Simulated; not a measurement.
# Ti3Ni (Pm-3m): single point with PBEsol

Aim: the single point of Ti3Ni with PBEsol.

All numbers are computed with an electronic-structure code; they aren't measurements. Logs are shortened: lines on timing, memory, paths and dates and some standing lists are left out, and cuts for length are marked.

## (1) The crystal as given

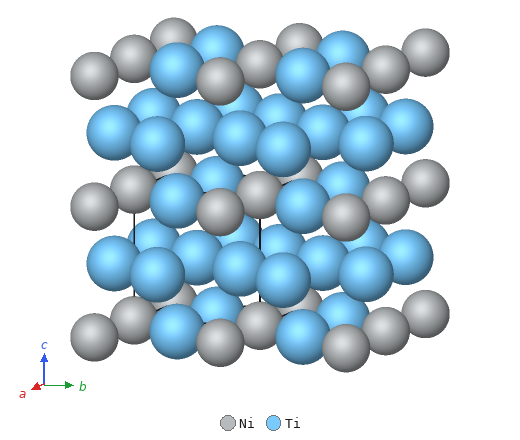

The structure, seen slightly off an axis (nickel light grey, titanium blue).

The cell comes from a database or a generator and needn't be the stable form of this composition.

## (2) Single point, PBEsol, collinear spin, ferromagnetic start

File input.yaml:

```yaml
crystal:
  lattice:
    - [3.935175, 0.0, 0.0]
    - [0.0, 3.935175, 0.0]
    - [0.0, 0.0, 3.935175]
  atoms:
    - { symbol: Ni, position: [0.0, 0.0, 0.0], spin: 2.0 }
    - { symbol: Ti, position: [0.5, 0.5, 0.0], spin: 2.0 }
    - { symbol: Ti, position: [0.5, 0.0, 0.5], spin: 2.0 }
    - { symbol: Ti, position: [0.0, 0.5, 0.5], spin: 2.0 }
hamiltonian:
  xc: pbesol
  pseudopotentials: { kind: paw }
magnetization:
  spin_polarized: true
  initial_magnetization: 8.0
  spin_locking: { lock_magnetization: hard }
kpoints:
  mp_grid: { grid: [6, 6, 6] }
scf:
  occupations: { method: fermi_dirac, width: 0.05 }
  lower_state_search: "off"
output:
  forces: true
  stress: true
  eigenvalues: true
```

Potentials or basis: built-in PAW.

Command:

```bash
> dft run input.yaml --threads 2 --pin off --max-ram 5632MiB --backend cpu --events-out ev --progress --plain --runs-dir out
```

The log of the run:

```text
Warning: output.stress: scf.convergence.dr2_threshold = 1e-7 eV (the SCF's general default) is looser than the 4e-10 eV advised for a printed stress (1e-10 eV for each atom of the cell: 4). What an SCF threshold leaves in a stress goes as its square root, and in the free energy as the threshold itself, and one threshold admits the most on a small cell: of the crystals measured, under no hybrid functional and no lock of the moments, on runs that ended without the residual-converged pass, on stresses that held no estimate of that error, the worst erred by over 100 MPa in a component at 1e-7 eV an atom and by under 5 at 1e-10. Set scf.convergence.dr2_threshold to 4e-10 eV or tighter. The threshold is an SCF's pass mark: one that does not reach it within its budget of iterations ends unconverged, or closes short of it on a stop that the run arms, and scf.convergence.dr2_threshold's page says what that costs each kind of run
Warning: RAYON_NUM_THREADS=2 ignored (pool sized by the plan → 2); use --threads N
Engine: dft, x86_64-unknown-linux-gnu
Pseudopotentials: kind: paw
Pseudopotential: Ni, paw, valence charge 18, recommended cutoff 420 eV (normal), Ni.paw
Pseudopotential: Ti, paw, valence charge 12, recommended cutoff 420 eV (normal), Ti.paw
Functional definition: PBEsol
  exchange = pbesol_x
  correlation = pbesol_c
Crystal: 4 atoms, lattice volume = 60.939 Å³
Basis set: ecut = 420 eV, 1213 PW (Γ), exchange–correlation on 54×54×54 points (8 copies of the dense FFT grid, shifted against one another)
Bands: 38, of which v1, the nominal top of the filled ones, is band 27 counted from 1 (26 counted from 0)
Symmetry: 48 space group operations
Space group: Pm-3m (ITA 221), of the structure as read, at distance tolerance 3.9e-5 Å
Magnetic group: BNS 221.92 (UNI 1594), of the structure as read, at distance tolerance 3.9e-5 Å
k-points: 20 of 216
Non-local potential: Ni, projectors of the file, l = 0: 3, l = 1: 2, l = 2: 3, l = 3: 1
Non-local potential: Ti, projectors of the file, l = 0: 3, l = 1: 2, l = 2: 3, l = 3: 1
PAW form: soft (Blöchl's): semilocal exchange-correlation on the pseudo side does not see the compensation charge
PAW frozen core: Ni, regenerated for the run's functional, and the local potential with it (the file was generated under x = pbe(κ = 0.804, μ = 0.2195149727645171), c = pbe(β = 0.06672455060314922))
PAW frozen core: Ti, regenerated for the run's functional, and the local potential with it (the file was generated under x = pbe(κ = 0.804, μ = 0.2195149727645171), c = pbe(β = 0.06672455060314922))
PAW one-centre angular grid: Ni, 590 points (default); XC on 64 Gauss nodes
PAW one-centre angular grid: Ti, 590 points (default); XC on 64 Gauss nodes
[... 18 lines left out ...]
SCF iter  12: F=-13224.568856 eV  HF=-13224.568856 eV  |F-HF|=1.05e-8  |Δ(HF+E_count)|=   7.18e-9  Δρ=3.29e-6 (↑1.44e-6 ↓3.29e-6)  dr2=1.16e-8  dr2_m=5.05e-10  M=8.000 μB ∫|m|=8.000 μB  ethr=1.85e-10  ⟨swp⟩=5.2  Hψ=4424  notcnv=0
SCF 1 converged in 12 iterations: F = -13224.568856 eV  dr2 = 1.16e-8
SCF converged after 12 iterations
Stability checked in part: among states of this total moment the steps that led to this state did not find it unstable. No probe was made; neither looks for a lower state of another moment (fixed_total_moment; see scf.lower_state_search)
Magnetization: 8.0000 μB (31.0000 up, 23.0000 down)
Absolute magnetization: 8.0000 μB (∫|ρ↑−ρ↓|, with the PAW one-centre terms)
Spin contamination: 0.0060 ħ² per cell (⟨S²⟩ above its minimum at these occupations)
Per-site moments (μB) at R_I (Å): [(0.9784862189457143, 1.147817932658006), (1.7080271538479925, 1.147817932658006), (1.708027153847991, 1.147817932658006), (1.708027153847992, 1.147817932658006)]
Free energy (F): -13224.568856 eV
Harris-Foulkes:  -13224.568856 eV  (|F-HF|=1.05e-8)
Internal energy: -13224.554036 eV  (E = F + TS)
E sigma→0 (E₀):  -13224.561446 eV
Entropy (-TS):   -0.014820 eV (-3.705 meV/atom)
Fermi energy:    14.707381 (↑ 15.694731, ↓ 13.720031) eV
--- Per-component energies (eV) ---
  E_band       = -755.489465
  E_kinetic    = 1110.746426
  E_local      = -6453.842092  (includes V_loc(G=0)·N_el)
  E_nonlocal   = 670.453461
  E_hartree    = 2718.028096
  E_xc         = -376.932364
  E_vxc        = -477.064959  (∫ρ·V_xc dr)
  E_paw        = -4667.026733  (= ΣΔE_a)
  E_vpaw       = -1041.847330  (= ΣTr[D̂ρ^β])
  E_aug_tail   = 0.000827  (compensation charges beyond the density's cutoff)
  E_ewald      = -6226.597099
  E_core_change = 0.615442  (= ΣΔE_core)
  E_smearing   = -0.014820  (= −TS)
  E_closure    = 0.000000  (closes the sum)
  Σ components = -13224.568856   (vs F -13224.568856, Δ=0.00e0)
--- Forces (eV/Å), atoms counted from 1 ---
  atom   1  Ni    -0.00000000     0.00000000     0.00000000
  atom   2  Ti     0.00000000     0.00000000     0.00000000
  atom   3  Ti     0.00000000    -0.00000000     0.00000000
  atom   4  Ti     0.00000000     0.00000000     0.00000000
  max |Σ_I F_I| component: 5.14e-29 eV/Å
--- Stress (GPa, compression-positive) ---
        8.035400       0.000000       0.000000
        0.000000       8.035400       0.000000
        0.000000       0.000000       8.035400
  P = ⅓ Tr σ = 8.0354 GPa (80.354 kbar)
--- Band table (eV; the first three rows and the last of 40) ---
  k-point 0 ↑: bands = ["-88.8421", "-49.3676", "-49.3676", "-49.3676", "-42.0197", "-41.8036", "-41.8036", "-18.7055", "-18.7055", "-18.7055", "-18.2205", "-18.2205", "-18.2205", "-18.0080", "-18.0080", "-18.0080", "7.1097", "10.5944", "10.7937", "10.7937", "11.4178", "11.4178", "11.4178", "13.6197", "13.6197", "13.6197", "14.4313", "14.4313", "16.7255", "16.7255", "16.7255", "16.8492", "16.8492", "16.8492", "17.6548", "17.6548", "18.2905", "18.5286"]
  k-point 1 ↑: bands = ["-88.8421", "-49.3677", "-49.3676", "-49.3676", "-42.0069", "-41.8164", "-41.8034", "-18.6795", "-18.6795", "-18.6648", "-18.2304", "-18.2304", "-18.2249", "-18.0613", "-18.0261", "-18.0261", "7.4299", "10.7262", "10.9295", "10.9520", "11.5192", "11.5379", "11.5379", "13.5272", "13.6590", "13.6590", "14.0466", "14.5332", "15.6358", "15.6358", "16.1574", "16.7588", "17.2761", "17.2761", "17.3155", "17.6297", "18.0201", "18.5293"]
  k-point 2 ↑: bands = ["-88.8421", "-49.3679", "-49.3676", "-49.3676", "-41.9738", "-41.8492", "-41.8031", "-18.6174", "-18.6174", "-18.5496", "-18.2623", "-18.2623", "-18.2337", "-18.2016", "-18.0602", "-18.0602", "8.3256", "10.5682", "11.2876", "11.5056", "11.7672", "11.8556", "11.8556", "13.0757", "13.2917", "13.5702", "13.5702", "14.8598", "14.9461", "14.9461", "15.5288", "16.4658", "16.5887", "16.7376", "16.7376", "17.1817", "17.7103", "18.5309"]
  k-point 19 ↓: bands = ["-87.9289", "-48.4759", "-48.4759", "-48.4759", "-40.4355", "-40.4355", "-40.4355", "-17.4818", "-17.1497", "-17.1497", "-17.1497", "-16.5857", "-16.5857", "-16.5538", "-16.5538", "-16.5538", "11.3470", "12.1367", "12.1367", "12.1367", "13.3028", "13.3028", "14.8094", "14.8094", "14.8094", "15.6357", "15.6357", "15.6357", "16.5793", "16.5793", "16.5793", "16.6423", "17.9020", "17.9020", "17.9020", "18.5651", "18.5651", "19.8984"]
```

Run time: 2 s. Hardware: 2 threads of Intel Xeon 6975P-C (Granite Rapids), shared host; peak memory 0.42 GiB.

What came out:

```yaml
Free_energy: -13224.5689 eV
Pressure: 8.0 GPa
Net_moment: 8.00 μB per cell
Absolute_moment: 8.00 μB per cell
Site_moments: Ni +0.98; Ti +1.71 μB
```

Caveat: the total moment is fixed, so each spin has its own Fermi level; the PAW data sets come from PBE, with cores solved anew for the run's functional, which leaves a small shift of forces and pressure; the thresholds are loose for stress.
